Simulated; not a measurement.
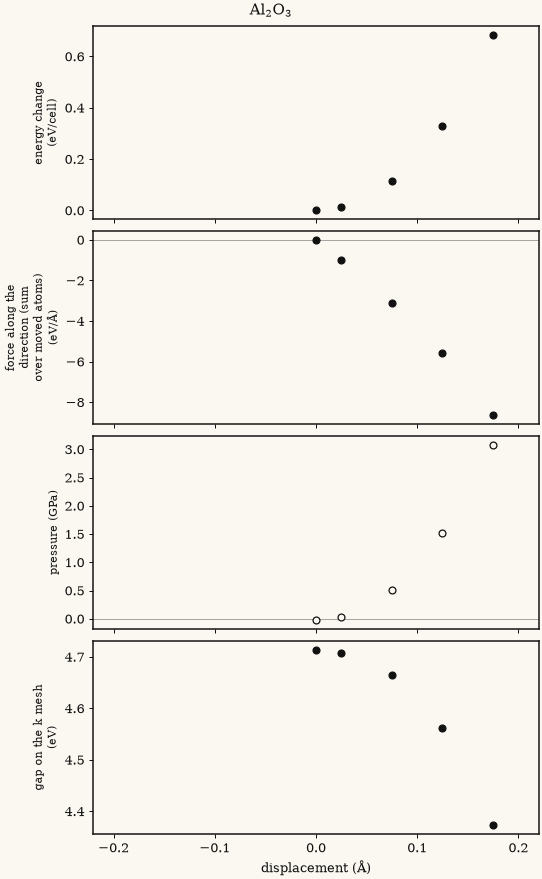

Plotted: energy change, force along the direction (sum over moved atoms), pressure and gap on the k mesh against displacement for Al₂O₃, space group C2/c (No. 15).

The given structure:
```
CELL_PARAMETERS angstrom
4.33002 -2.84511 0.03070
4.33002 2.84511 0.03070
-2.10523 0.00000 4.58901
ATOMIC_POSITIONS crystal
Al 0.07330 0.25662 0.58063
Al 0.92670 0.74338 0.41937
Al 0.25662 0.07330 0.08063
Al 0.74338 0.92670 0.91937
O 0.17676 0.39511 0.34936
O 0.04240 0.95760 0.25000
O 0.60489 0.82324 0.15064
O 0.82324 0.60489 0.65064
O 0.95760 0.04240 0.75000
O 0.39511 0.17676 0.84936
```

How it was computed, with an electronic-structure code: all atoms of one element of a crystal moved along a line, all else fixed, by plane-wave density functional theory with PAW datasets, free energies less that of the undisturbed cell, pressure positive in compression; scalar-relativistic. Level: LDA, no spin polarisation.

- wave cutoff: 420 eV
- k mesh: 6×6×6
- occupations: Gaussian
- smearing width: 0.05 eV
- k shift: (0, 0, 0) (mesh steps)
- start: relaxed
- moved element: Al
- direction: (−0.9093, −0.1428, 0.3908) (Cartesian unit vector)

The points at displacement −0.15, −0.05, 0.1 and 0.2 follow from computed ones by symmetry.

The points at displacement −0.200 Å, −0.150 Å, −0.100 Å, −0.050 Å, 0.050 Å, 0.100 Å, 0.150 Å and 0.200 Å are left out of the plot. What values does the calculation give there?

```json
{"displacement (Å)": "-0.200", "energy change (eV/cell)": "0.9223", "force along the direction (sum over moved atoms) (eV/Å)": "10.5", "pressure (GPa)": "4.101", "gap on the k mesh (eV)": "4.273"}
{"displacement (Å)": "-0.150", "energy change (eV/cell)": "0.4883", "force along the direction (sum over moved atoms) (eV/Å)": "7.0", "pressure (GPa)": "2.223", "gap on the k mesh (eV)": "4.470"}
{"displacement (Å)": "-0.100", "energy change (eV/cell)": "0.2075", "force along the direction (sum over moved atoms) (eV/Å)": "4.3", "pressure (GPa)": "0.951", "gap on the k mesh (eV)": "4.626"}
{"displacement (Å)": "-0.050", "energy change (eV/cell)": "0.0505", "force along the direction (sum over moved atoms) (eV/Å)": "2.0", "pressure (GPa)": "0.215", "gap on the k mesh (eV)": "4.691"}
{"displacement (Å)": "0.050", "energy change (eV/cell)": "0.0505", "force along the direction (sum over moved atoms) (eV/Å)": "-2.0", "pressure (GPa)": "0.215", "gap on the k mesh (eV)": "4.691"}
{"displacement (Å)": "0.100", "energy change (eV/cell)": "0.2075", "force along the direction (sum over moved atoms) (eV/Å)": "-4.3", "pressure (GPa)": "0.951", "gap on the k mesh (eV)": "4.626"}
{"displacement (Å)": "0.150", "energy change (eV/cell)": "0.4883", "force along the direction (sum over moved atoms) (eV/Å)": "-7.0", "pressure (GPa)": "2.223", "gap on the k mesh (eV)": "4.470"}
{"displacement (Å)": "0.200", "energy change (eV/cell)": "0.9223", "force along the direction (sum over moved atoms) (eV/Å)": "-10.5", "pressure (GPa)": "4.101", "gap on the k mesh (eV)": "4.273"}
```

Run times: 9 of the runs behind this (LDA single point; inputs of 10 atoms) took 4.7 to 18 s of wall time each (median 13 s), on 2 threads of virtual AMD Turin (Zen 5). Launch command: `dft run input.yaml --threads 2 --pin off --max-ram 5120MiB --backend cpu --events-out ev --progress --plain --runs-dir out`. The hosts were shared, and the program was a development build.
